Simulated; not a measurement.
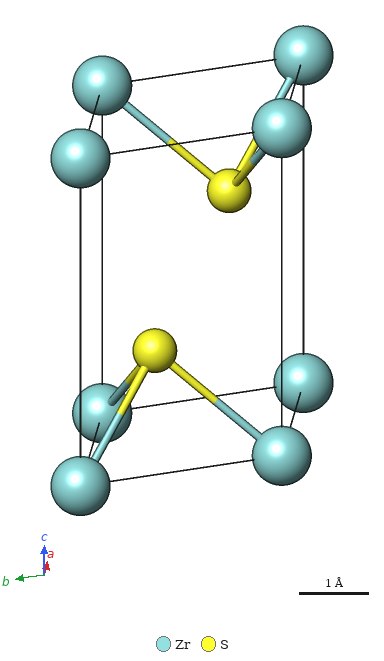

Phonons of solid ZrS₂ relaxed at 40 GPa, at the zone centre. A ball-and-stick model of the cell of the calculation, seen from a free direction.

These are results of DFT PBE, scalar-relativistic, plane waves, PAW, not measurements. (plane-wave cutoff 420 eV; k-point mesh 12 × 12 × 8; occupations fermi dirac; smearing width 0.15 eV; target pressure 40 GPa; no spin polarisation)

The frequencies depend somewhat on the k-mesh and the smearing.

Question: List the optical modes.

Answer: The calculation's cell holds 3 atoms, so there are 6 optical modes, in 4 levels. The optical modes span E_u + E_g + A₂u + A₁g. No level is unstable.

| level | symmetry | frequency (cm⁻¹) | activity |
| --- | --- | --- | --- |
| 1 | E_u | 236 | infrared-active |
| 2 | E_g | 271 | Raman-active |
| 3 | A₂u | 436 | infrared-active |
| 4 | A₁g | 440 | Raman-active |

In this calculation the crystal has no gap, so free carriers would screen its infrared response.

The modes drawn as arrows (one member of each degenerate set):

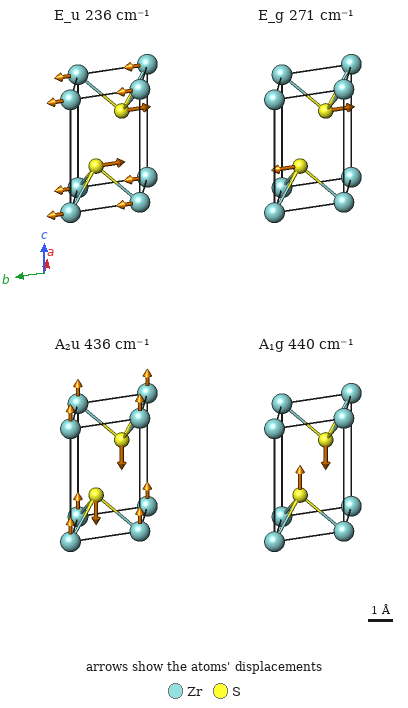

Timing: the PBE phonon run behind this took 1.7 min of wall time on one thread of Arm Neoverse V1, with a peak memory of 1 GiB. Launch command: `dft run input.yaml --threads 1 --pin off --max-ram 3072MiB --backend cpu --events-out ev --progress --plain --runs-dir out`. The host was shared, and the program was a development build.
